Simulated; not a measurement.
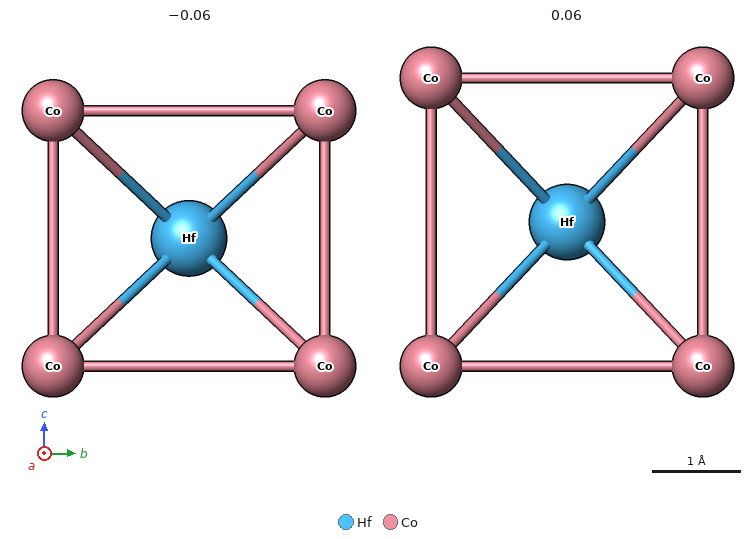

Crystalline HfCo (set up in Pm-3m), under strain along c alone (the other axes held, atoms fixed by symmetry), with energies (extrapolated to zero smearing) counted from the relaxed crystal, which is the row at zero. The picture shows the first and the last member. A ball-and-stick model of the cell of the calculation, seen along the a axis.

Computed with an electronic-structure code: DFT PBEsol, scalar-relativistic, plane waves, PAW. Set-up: plane-wave cutoff 420 eV; k-point mesh 14 × 14 × 14; occupations gaussian; smearing width 0.1 eV; no spin polarisation.

```csv
strain,energy (meV/atom),a (Å),c (Å)
−0.06,40.62,3.110,2.923
−0.04,?,?,?
−0.02,3.71,3.110,3.048
0.0,0.00,3.110,3.110
0.02,4.15,3.110,3.172
0.04,17.73,3.110,3.234
0.06,39.49,3.110,3.297
```

Q: Estimate the missing row from the others, and compare with the calculation.

A: A parabola through three neighbouring rows (−0.06, −0.02, 0.0) gives, with Lagrange weights, (0.3333)(40.62) + (1.0000)(3.71) + (−0.3333)(0.00) = 17.25 meV/atom. The calculation gives 16.20 meV/atom (a = 3.110 Å, c = 2.986 Å). The estimate is 1.05 meV/atom too high. From the first member to the last: Co–Co 2.923 → 3.297 Å, Hf–Hf 2.923 → 3.297 Å, Co–Hf 2.641 → 2.748 Å.

The whole series:

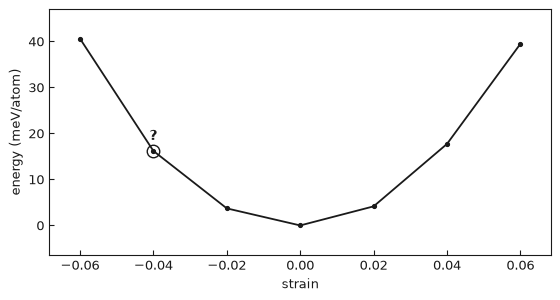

Cost: 7 of the runs behind this (PBEsol single point; inputs of 2 atoms) took 5.7 to 11 s of wall time each (median 10 s), on one thread (processor not recorded). The program was a development build.
